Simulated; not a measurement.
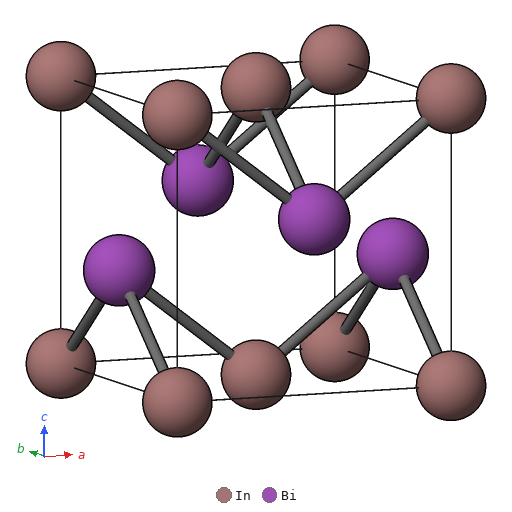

System: InBi, space group P4/nmm (No. 129). The picture shows the conventional cell.

Starting cell:
```xyz
4
Lattice="4.9589 0.0000 0.0000 0.0000 4.9589 0.0000 0.0000 0.0000 4.8396" Properties=species:S:1:pos:R:3 pbc="T T T"
In    0.0000    0.0000    0.0000
In    2.4794    2.4794    0.0000
Bi    0.0000    2.4794    1.8962
Bi    2.4794    0.0000    2.9434
```

How it was computed, with an electronic-structure code: volume and cell lengths of one structure relaxed by several density functionals; plane waves with PAW datasets, Γ-centred k mesh. All runs: no spin polarisation.

- occupations: Gaussian
- smearing width: 0.1 eV

The space group named is that of the starting cell.

Describe the result: the volume by functional. The cases: PBE+D3(BJ); PBE; PBEsol.

PBEsol gives 29.24 Å³/atom, PBE+D3(BJ) 29.46 Å³/atom and PBE 31.19 Å³/atom.

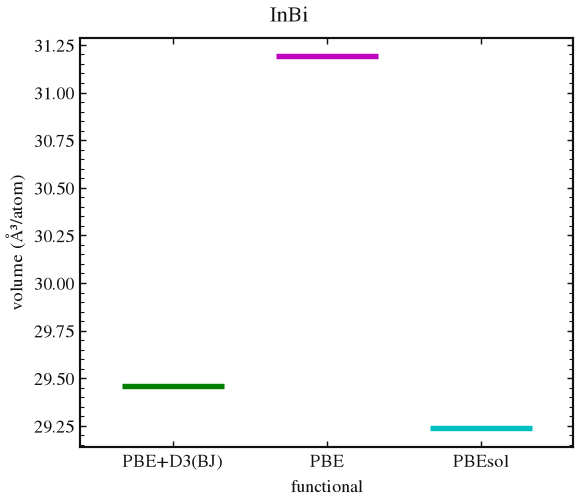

Wall-clock times with 4 atoms in the input, where recorded: PBE+D3(BJ) cell relaxation, 1.9 min; PBEsol cell relaxation, 2.1 min; PBE cell relaxation, 2.4 min. They ran on one thread of Arm Neoverse V2. Each time covers all that its run computed. The hosts were shared with other jobs. The program was a development build.
